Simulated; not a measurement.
**Geometry relaxation, with input and output: PdSi₃₁ (charge −1) (part 3 of 3)**

The same run, continued: PdSi₃₁ (defect cell, 32 atoms in the cell, total charge −1); DFT LDA, scalar-relativistic, plane waves, PAW, spin-polarised; cutoff 420 eV, 3×3×3 k-mesh, Gaussian smearing of 0.02 eV, collinear spins. The structure derives from a Materials Project entry. It belongs to a series of runs on one base structure; here: Pd on a Si site (a), charge -1, atoms relaxed at the host's cell.

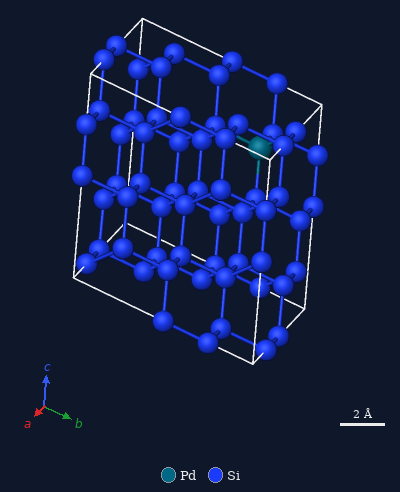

Fig. 1: The geometry at step 3 of the log (ball-and-stick view of the cell of the calculation, seen slightly off an axis).

**Output, continued**
```
  k-point 1 ↑: bands = ["-78.3814", "-44.2381", "-44.1623", "-44.1545", "-5.3425", "-4.6322", "-4.0269", "-4.0008", "-3.9660", "-3.8056", "-3.2975", "-3.2416", "-2.8980", "-2.8833", "-2.8671", "-2.7080", "-2.5638", "-2.4032", "-1.9570", "-1.4179", "-1.0494", "-0.3814", "-0.2167", "-0.1991", "-0.1431", "-0.1141", "-0.0514", "0.4276", "0.6730", "0.8265", "1.0171", "1.0420", "1.1997", "1.8479", "2.0180", "2.2559", "2.3546", "2.3828", "2.4512", "2.6028", "2.7227", "2.8399", "2.8634", "2.9994", "3.1276", "3.1599", "3.2312", "3.3525", "3.4373", "3.5476", "3.5842", "3.6511", "3.8492", "3.9929", "4.0185", "4.0604", "4.2141", "4.2442", "4.3030", "4.4329", "4.4491", "4.4902", "4.7943", "4.8519", "4.9446", "5.0693", "5.1425", "5.3358", "5.3774", "6.0827", "6.5504", "6.7361", "7.1848", "7.4027", "7.7292", "7.7791", "8.1378", "8.1747", "8.2167", "8.9567", "9.0074", "9.0198", "9.0342", "9.0632", "9.1097", "9.1354", "9.2161", "9.3007", "9.3572", "9.3944", "9.4015", "9.6111", "9.6869", "9.8184", "9.8391", "9.9062", "9.9827", "10.0457", "10.0561", "10.0791", "10.2116", "10.2340", "10.3565", "10.6337"]
  k-point 2 ↑: bands = ["-78.3814", "-44.2381", "-44.1623", "-44.1545", "-5.3428", "-4.6282", "-4.0271", "-4.0133", "-3.9906", "-3.7643", "-3.3118", "-3.2228", "-2.9064", "-2.8898", "-2.8762", "-2.6832", "-2.5777", "-2.3977", "-1.9777", "-1.4118", "-1.0257", "-0.3545", "-0.2274", "-0.2192", "-0.1729", "-0.1238", "-0.0155", "0.3938", "0.6675", "0.8576", "1.0352", "1.0365", "1.1927", "1.8302", "2.0341", "2.3004", "2.3578", "2.3592", "2.4903", "2.5512", "2.7007", "2.8404", "2.8588", "2.9666", "3.0964", "3.1398", "3.2362", "3.3648", "3.5277", "3.5865", "3.5946", "3.6569", "3.8227", "3.9806", "4.0117", "4.0329", "4.2421", "4.2507", "4.2789", "4.4497", "4.4618", "4.4938", "4.7891", "4.8113", "4.9077", "5.1222", "5.1301", "5.3363", "5.4185", "6.0524", "6.4743", "6.7383", "7.2741", "7.3752", "7.7575", "7.7730", "8.0909", "8.1974", "8.2114", "8.9314", "8.9838", "9.0207", "9.0222", "9.0418", "9.1647", "9.1914", "9.2109", "9.3446", "9.3550", "9.3895", "9.4472", "9.5284", "9.6515", "9.7620", "9.8797", "9.9597", "10.0154", "10.0220", "10.0918", "10.1005", "10.1656", "10.2927", "10.3371", "10.6313"]
  k-point 13 ↓: bands = ["-78.3814", "-44.2381", "-44.1623", "-44.1545", "-5.1045", "-4.4554", "-4.4289", "-4.4065", "-4.2177", "-3.6587", "-3.3691", "-3.3603", "-3.3203", "-2.9830", "-2.0896", "-2.0833", "-2.0619", "-1.7844", "-1.3127", "-1.3108", "-1.2941", "-0.9839", "-0.5548", "-0.5416", "-0.5097", "-0.4312", "-0.3105", "-0.2688", "-0.2629", "0.7104", "1.5657", "1.9622", "1.9761", "2.0005", "2.0433", "2.2104", "2.2274", "2.3486", "2.4318", "2.5212", "2.7857", "2.7871", "2.8109", "2.9711", "2.9983", "3.0049", "3.1977", "3.4235", "3.4964", "3.5005", "3.5854", "3.7965", "3.9944", "4.0120", "4.1075", "4.2244", "4.3033", "4.3389", "4.5156", "4.6805", "4.6988", "4.7623", "4.8189", "4.8709", "4.8941", "4.9825", "5.2095", "5.2158", "5.2706", "5.3326", "6.5681", "6.6014", "6.8115", "7.2391", "8.1115", "8.1556", "8.2300", "8.2916", "8.3043", "8.3909", "8.5581", "8.6381", "8.7701", "9.1207", "9.1977", "9.2221", "9.2807", "9.3024", "9.6877", "9.7233", "9.7635", "9.7820", "9.8137", "9.8655", "9.8671", "9.9267", "9.9356", "9.9419", "9.9657", "9.9951", "10.3178", "10.3666", "10.6056", "10.7088"]
--- Relaxed structure (6 steps of the walk, 5 accepted, 0 SCFs on fresh bases) ---
  F+E_penalty+E_count = -25705.03195068 eV   max|allowed force component| = 1.848e-2 eV/Å
  atoms:
    - { symbol: Pd, position: [0.2506210972170611, 0.7511954974426672, 0.7507260080584509] }
    - { symbol: Si, position: [0.003553347951829655, 0.7507284649324852, -0.007351015715676201] }
    - { symbol: Si, position: [0.5022375663052034, 0.49992701347246, 0.7533126212543724] }
    - { symbol: Si, position: [0.25307185100339263, 0.4990590820378026, 0.0029734472055580885] }
    - { symbol: Si, position: [-0.0016577815830612075, 0.5023482087519875, 0.24740992561465205] }
    - { symbol: Si, position: [0.7505891301970409, 0.75128135953106, 0.25064076888349496] }
    - { symbol: Si, position: [0.4927428973866061, 0.7511572124341658, 0.5039916222625576] }
    - { symbol: Si, position: [-0.003588588712554297, -0.000132481379315319, 0.7477285769062578] }
    - { symbol: Si, position: [0.7503038239726384, 0.25081115832181944, 0.7505288276716529] }
    - { symbol: Si, position: [0.49742429585847037, 0.24019646005893527, -0.0028889597419634316] }
    - { symbol: Si, position: [0.24953420123849024, 0.2506596002489353, 0.2500550839361583] }
    - { symbol: Si, position: [0.007866465495808717, 0.26206520611897316, 0.5086213761449856] }
    - { symbol: Si, position: [0.7456598445185557, 0.5011449663531538, 0.4981093999191311] }
    - { symbol: Si, position: [0.7548045489581154, 0.003084679903720522, 0.005206614771441742] }
    - { symbol: Si, position: [0.5045129470586414, 0.0021172178621107485, 0.25382089363120286] }
    - { symbol: Si, position: [0.24793948295099338, 0.0009499401526621848, 0.4959743965493959] }
    - { symbol: Si, position: [0.23977057988607428, 0.7520780269800432, 0.5010741153296835] }
    - { symbol: Si, position: [-0.00010458219768621959, 0.7498527950120291, 0.7388723596274552] }
    - { symbol: Si, position: [0.49663671095319667, 0.500701379476223, 0.5011276789371268] }
    - { symbol: Si, position: [0.26098407940055107, 0.5121738489510262, 0.7621514138506678] }
    - { symbol: Si, position: [0.0014534575994249455, 0.5009941047113479, -0.002113705003699534] }
    - { symbol: Si, position: [0.7546798278697331, 0.7511530135402273, 0.0009568496468494744] }
    - { symbol: Si, position: [0.500830280707726, 0.7508205241336223, 0.2548112392783345] }
    - { symbol: Si, position: [0.000269491400604116, 0.004995472559895381, 0.500282037377369] }
    - { symbol: Si, position: [0.7528567494888103, 0.2547096421277483, 0.5031365896235669] }
    - { symbol: Si, position: [0.49936562389402017, 0.2475977001650758, 0.7495310437148163] }
    - { symbol: Si, position: [0.24960416802258217, 0.2467964521218588, -0.0006037596245484363] }
    - { symbol: Si, position: [0.003145215822712623, 0.25558735473951044, 0.254075133072687] }
    - { symbol: Si, position: [0.7459877573034062, 0.4973765130650575, 0.24654485780380264] }
    - { symbol: Si, position: [0.7478578519928964, 0.0007807132174358451, 0.7515356934295961] }
    - { symbol: Si, position: [0.501115482669872, -0.009848540618061202, 0.0003482242360582921] }
    - { symbol: Si, position: [0.25131790076884397, 0.0008957390733353595, 0.24717599134856102] }
--- Löwdin populations: 32 sites ---
  site symbol       q [e]    m [muB]
     0     Pd     17.2233     0.0000
     1     Si      3.9894     0.0000
     2     Si      3.9815     0.0000
     3     Si      3.9808    -0.0000
     4     Si      3.9815     0.0000
     5     Si      3.9882     0.0000
     6     Si      3.9894     0.0000
     7     Si      3.9815     0.0000
     8     Si      3.9885     0.0000
     9     Si      3.9894     0.0000
    10     Si      3.9887    -0.0000
    11     Si      3.9894     0.0000
    12     Si      3.9809    -0.0000
    13     Si      3.9806     0.0000
    14     Si      3.9814     0.0000
    15     Si      3.9808    -0.0000
    16     Si      4.1907     0.0000
    17     Si      4.1903     0.0000
    18     Si      3.9868    -0.0000
    19     Si      4.1905     0.0000
    20     Si      3.9863     0.0000
    21     Si      3.9834     0.0000
    22     Si      3.9834     0.0000
    23     Si      3.9834     0.0000
    24     Si      3.9862     0.0000
    25     Si      3.9863     0.0000
    26     Si      3.9866    -0.0000
    27     Si      3.9865    -0.0000
    28     Si      3.9833     0.0000
    29     Si      3.9863     0.0000
    30     Si      4.1915     0.0000
    31     Si      3.9866    -0.0000
  spilling = 0.009907 (of n_electrons = 143.000000)
```

**Trajectory as extended XYZ (Å, eV, eV/Å), 3 of the 6 frames kept, from step=1 to step=6**
```
32
Lattice="-5.4019 -5.4019 5.4019 5.4019 -5.4019 -5.4019 5.4019 5.4019 5.4019" Properties=species:S:1:pos:R:3:forces:R:3 step=1 energy=-25704.94378
Pd    6.7755   -1.3777    1.3733   -0.0086   0.0297  -0.2978
Si    3.9599   -4.1512   -4.0659   -0.0983  -0.0536  -0.2998
Si    4.0437   -1.3568    4.1170    0.0003   0.1036   0.0063
Si    1.3588   -4.0411   -1.2834   -0.1243  -0.0099  -0.0227
Si    4.0427   -1.3504   -1.4175   -0.0292  -0.0951  -0.0248
Si    1.3554   -6.7560    1.3499    0.0039  -0.0046   0.0199
Si    4.1543   -3.9579    1.3357    0.0236   0.0055  -0.2337
Si    4.0695    4.0452    3.9853   -0.0892   0.1673   0.0418
Si    1.3555   -1.3539    6.7522    0.0051  -0.0124   0.0024
Si   -1.4427   -3.9574    1.3644    0.1399  -0.0961   0.1230
Si    1.3559   -1.3543    1.3498    0.0056  -0.0070   0.0034
Si    4.1538    1.2507    1.3642    0.0293  -0.0426   0.2773
Si    1.3526   -4.0412    3.9838   -0.0821   0.2135  -0.1945
Si   -4.0493   -4.0690    4.1182    0.2286   0.0803  -0.0895
Si   -1.3318   -1.3509    4.1176    0.1839  -0.0087   0.1207
Si    1.3590    1.3320    3.9831   -0.0712  -0.0295  -0.0406
Si    5.4884   -2.6271   -0.1398    0.0827   0.1407   0.5384
Si    7.9950   -0.0703   -0.1490    0.2708  -0.3671   0.7207
Si    2.7403   -2.6729    2.6877   -0.0722  -0.0062   0.0006
Si    5.4984   -0.0961    2.8266   -0.0110   0.0718  -0.3947
Si    2.6744   -2.7383   -2.7136    0.0223   0.0805   0.0068
Si   -0.0364   -8.1479    0.0492   -0.0019  -0.0061   0.1325
Si    2.7482   -5.3639    0.0502   -0.0127   0.0069   0.1325
Si    2.7479    2.6563    2.6505    0.0214  -0.0145  -0.1595
Si    0.0372   -2.7383    5.4136   -0.0113   0.0938   0.0180
Si    2.6749    0.0302    5.4140   -0.0063  -0.0712   0.0061
Si   -0.0286   -2.6726    0.0123    0.0668  -0.0063   0.0054
Si    2.7399   -0.0350    0.0127   -0.0776   0.0099   0.0086
Si   -0.0369   -5.3635    2.6499   -0.0015  -0.0085  -0.1611
Si    0.0365    0.0302    8.0905   -0.0027  -0.0619   0.0004
Si   -2.7264   -2.6336    2.8314   -0.4482  -0.1093  -0.2434
Si   -0.0284   -0.0359    2.6872    0.0641   0.0071  -0.0024
32
Lattice="-5.4019 -5.4019 5.4019 5.4019 -5.4019 -5.4019 5.4019 5.4019 5.4019" Properties=species:S:1:pos:R:3:forces:R:3 step=3 energy=-25704.99794 accepted=F
Pd    6.7601   -1.3564    1.3492   -0.0018   0.0025   0.0025
Si    4.0445   -4.0684   -4.0674   -0.0198  -0.0222   0.0374
Si    4.0583   -1.3421    4.0587    0.0187   0.0051  -0.0209
Si    1.3446   -4.0544   -1.3420   -0.0056  -0.0198  -0.0213
Si    4.0575   -1.3673   -1.3598    0.0205  -0.0080   0.0225
Si    1.3574   -6.7573    1.3500    0.0003   0.0006  -0.0015
Si    4.0714   -4.0429    1.3349    0.0185   0.0209   0.0375
Si    4.0583    4.0598    4.0427   -0.0195   0.0047   0.0204
Si    1.3571   -1.3548    6.7520   -0.0003  -0.0012  -0.0001
Si   -1.3569   -4.0430    1.3644   -0.0223   0.0201  -0.0365
Si    1.3570   -1.3549    1.3502    0.0005   0.0002   0.0005
Si    4.0716    1.3328    1.3649    0.0211  -0.0187  -0.0357
Si    1.3692   -4.0542    4.0415    0.0073  -0.0183   0.0208
Si   -4.0321   -4.0578    4.0603    0.0053   0.0203  -0.0205
Si   -1.3434   -1.3677    4.0591   -0.0196  -0.0062  -0.0187
Si    1.3442    1.3441    4.0417   -0.0043   0.0208   0.0204
Si    5.4195   -2.6955   -0.0146    0.1889   0.1905   0.0783
Si    8.0978   -0.0140   -0.0144   -0.1896  -0.1894   0.0798
Si    2.7161   -2.6965    2.6945    0.0040   0.0134  -0.0082
Si    5.4212   -0.0150    2.7130    0.1886  -0.1901  -0.0794
Si    2.6991   -2.7134   -2.7070   -0.0151  -0.0019  -0.0081
Si    0.0056   -8.1087    0.0031    0.0145   0.0144  -0.0358
Si    2.7089   -5.4051    0.0033   -0.0138  -0.0150  -0.0350
Si    2.7089    2.6948    2.6967   -0.0135   0.0133   0.0358
Si    0.0151   -2.7133    5.4071    0.0138  -0.0028   0.0060
Si    2.6991    0.0033    5.4066   -0.0131   0.0042   0.0075
Si   -0.0017   -2.6963    0.0053   -0.0048   0.0133   0.0065
Si    2.7162   -0.0136    0.0058    0.0030  -0.0141   0.0060
Si    0.0054   -5.4051    2.6959    0.0142  -0.0136   0.0377
Si    0.0150    0.0037    8.0971    0.0151   0.0025  -0.0095
Si   -2.7052   -2.6962    2.7144   -0.1896   0.1898  -0.0792
Si   -0.0025   -0.0131    2.6942   -0.0018  -0.0152  -0.0092
32
Lattice="-5.4019 -5.4019 5.4019 5.4019 -5.4019 -5.4019 5.4019 5.4019 5.4019" Properties=species:S:1:pos:R:3:forces:R:3 step=6 energy=-25705.03195
Pd    6.7595   -1.3564    1.3513    0.0029  -0.0023  -0.0068
Si    3.9965   -4.1143   -4.0759    0.0009   0.0063   0.0126
Si    4.0569   -1.3443    4.0818    0.0044   0.0112   0.0030
Si    1.3449   -4.0469   -1.3127   -0.0022   0.0006   0.0051
Si    4.0591   -1.3682   -1.3861    0.0017  -0.0040   0.0056
Si    1.3577   -6.7591    1.3502   -0.0009   0.0073   0.0006
Si    4.1185   -3.9969    1.3266   -0.0040  -0.0026   0.0080
Si    4.0579    4.0593    4.0205   -0.0028  -0.0005  -0.0093
Si    1.3561   -1.3537    6.7525    0.0025  -0.0076  -0.0012
Si   -1.4051   -4.0002    1.3739    0.0047   0.0091  -0.0032
Si    1.3569   -1.3512    1.3447    0.0014  -0.0130   0.0155
Si    4.1207    1.2894    1.3744   -0.0049  -0.0023  -0.0126
Si    1.3699   -4.0444    4.0116    0.0030  -0.0080  -0.0005
Si   -4.0326   -4.0659    4.0889   -0.0007  -0.0006   0.0070
Si   -1.3428   -1.3657    4.0850   -0.0059  -0.0183  -0.0090
Si    1.3450    1.3347    4.0134    0.0009   0.0051  -0.0060
Si    5.4742   -2.6511   -0.0607   -0.0045  -0.0026  -0.0007
Si    8.0426   -0.0588   -0.0599    0.0013   0.0060  -0.0026
Si    2.7290   -2.6805    2.6851    0.0185  -0.0061  -0.0047
Si    5.4740   -0.0595    2.7602   -0.0039   0.0026   0.0041
Si    2.6871   -2.7256   -2.7099    0.0043  -0.0056  -0.0100
Si   -0.0139   -8.1293    0.0242   -0.0062  -0.0126   0.0028
Si    2.7269   -5.3849    0.0260    0.0117   0.0078  -0.0006
Si    2.7280    2.6741    2.6770    0.0054  -0.0050  -0.0073
Si    0.0270   -2.7249    5.4089   -0.0037  -0.0018   0.0156
Si    2.6889    0.0139    5.4090   -0.0024   0.0082   0.0105
Si   -0.0184   -2.6848    0.0119   -0.0065   0.0065   0.0033
Si    2.7362   -0.0252    0.0088   -0.0039   0.0002   0.0125
Si   -0.0112   -5.3848    2.6748   -0.0125   0.0001  -0.0052
Si    0.0241    0.0157    8.0954    0.0038   0.0093  -0.0093
Si   -2.7583   -2.6519    2.7621    0.0078   0.0041  -0.0043
Si   -0.0175   -0.0272    2.6880   -0.0103   0.0084  -0.0127
```

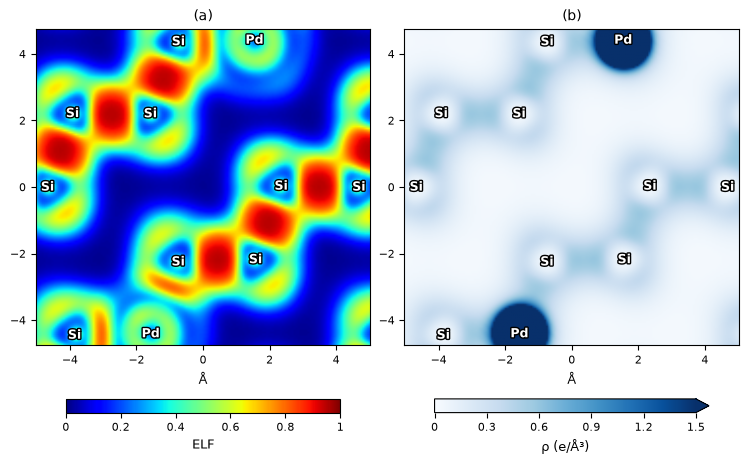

Fig. 2: (a) ELF; (b) valence charge density (pseudo) on the (11̄0) plane of the calculation cell. The plane passes through Pd and Si nuclei. Si–Pd (2.31 Å): ρ is about 0.65 e/Å³ halfway; the ELF is about 0.45 at the midpoint. Si–Si (2.34 Å): ρ at the midpoint is about 0.57 e/Å³, a local maximum along the line; the ELF peaks at about 0.95 between the atoms, which marks a covalent bond. Away from the nuclei the density in this plane falls to 0.03 e/Å³ at its lowest. The strong features right at Pd lie inside the PAW spheres (semicore, d or f shells) and say nothing about bonding. The plotted fields are those of the smooth pseudo-waves, so they aren't physical inside the PAW spheres.

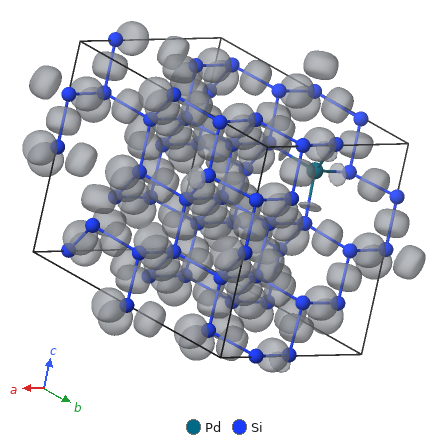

Fig. 3: Isosurface of the ELF at 0.75 (grey), seen at an oblique angle. Only the valence region is drawn (cores and ρ < 0.01 e/Å³ removed). Sticks mark near contacts. The outline is the calculation cell. Profiles from the grid: Si–Pd (2.31 Å): the ELF is about 0.45 at the midpoint. Si–Si (2.32 Å): the ELF peaks at about 0.95 between the atoms (a covalent bond).

Run time: the LDA relaxation behind this (32 atoms in its input) took 12 min (wall time) on 4 threads of Intel Xeon at 2.1 GHz (Emerald Rapids), with a peak memory of 2.5 GiB. Launch command: `dft run input.yaml --threads 4 --pin off --max-ram 8192MiB --backend cpu --events-out ev --progress --plain --runs-dir out`. The machine was shared with other jobs. The program was a development build.
